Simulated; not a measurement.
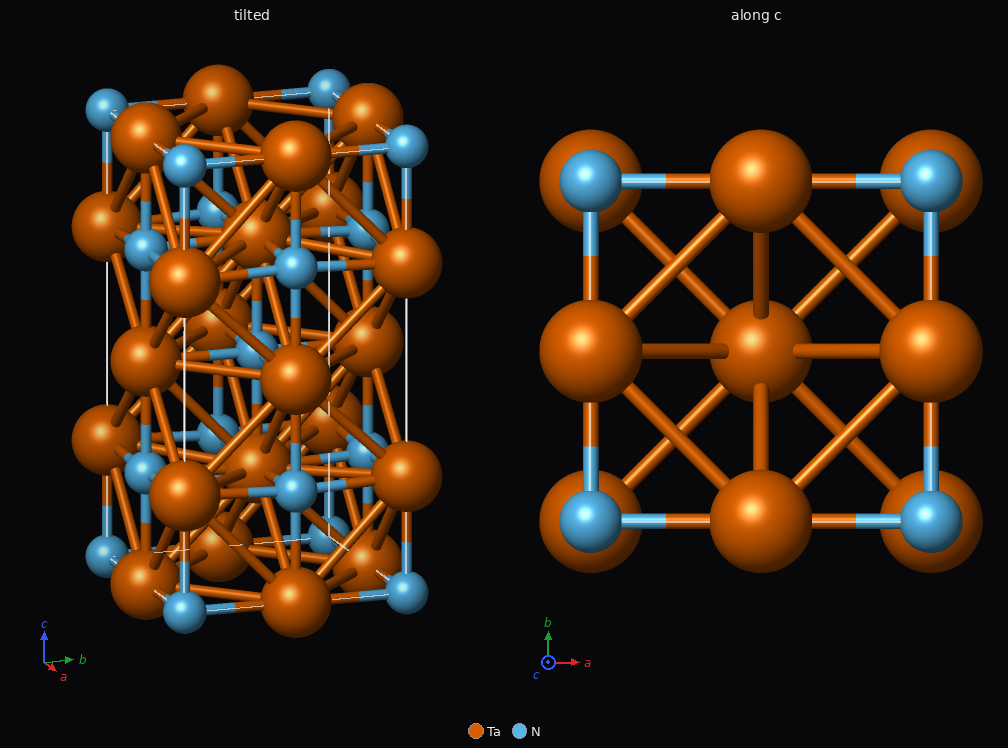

The image is a ball-and-stick drawing of a crystal, viewed slightly off an axis and along the c axis. The conventional unit cell is outlined; an atom on or near a face, edge or corner is repeated at each equivalent position. Cell: a = 4.36 Å, b = 4.36 Å, c = 8.55 Å, α = 90.00°, β = 90.00°, γ = 90.00°.

Its origin is a structure listed in the Materials Project. Earlier steps of the study, as a rule a relaxation of our own, may have changed the cell and positions, so they can lie some per cent off the listed ones. It went into a calculation with the program.

Summary of the structure:

Answer. The formula is Ta₄N₃. Space group I4/mmm (No. 139), lattice body-centred tetragonal. With Z = 2, the cell contains 8 Ta, 6 N. Counting atoms within bonding range gives coordination numbers of Ta 16 to 17 (mean 16.5) and N 6.

The numbers come from DFT PBEsol, scalar-relativistic, plane waves, PAW, using 420 eV cutoff, k-points about 0.17 Å⁻¹ apart, Gaussian smearing of 0.1 eV, no spin polarisation.

Metal or not?

Answer. No gap: in this calculation bands cross the Fermi level.

What net charge does each kind of atom have (Bader)?

Answer. Ta +1.21 to +1.50 e; N -1.83 to -1.77 e.

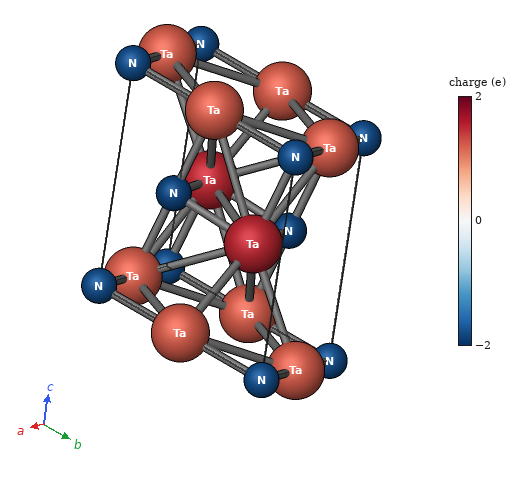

The atoms coloured by those charges. The run's cell of 7 atoms is drawn in a reduced setting, so axes and origin can differ from the first picture.

Is this an equilibrium geometry for the method given?

Answer. Yes. All forces vanish to within 0.01 eV/Å. The pressure is 0.0 GPa, close to zero.

Timing: the PBEsol single point behind this (7 atoms in its input) needed 2 min of wall time on 2 threads of Arm Neoverse V2, with a peak memory of 1.2 GiB. The command was `dft run input.yaml --threads 2 --pin off --max-ram 5120MiB --backend cpu --events-out ev --progress --plain --runs-dir out`. The host was shared with other jobs. The program was a development build.
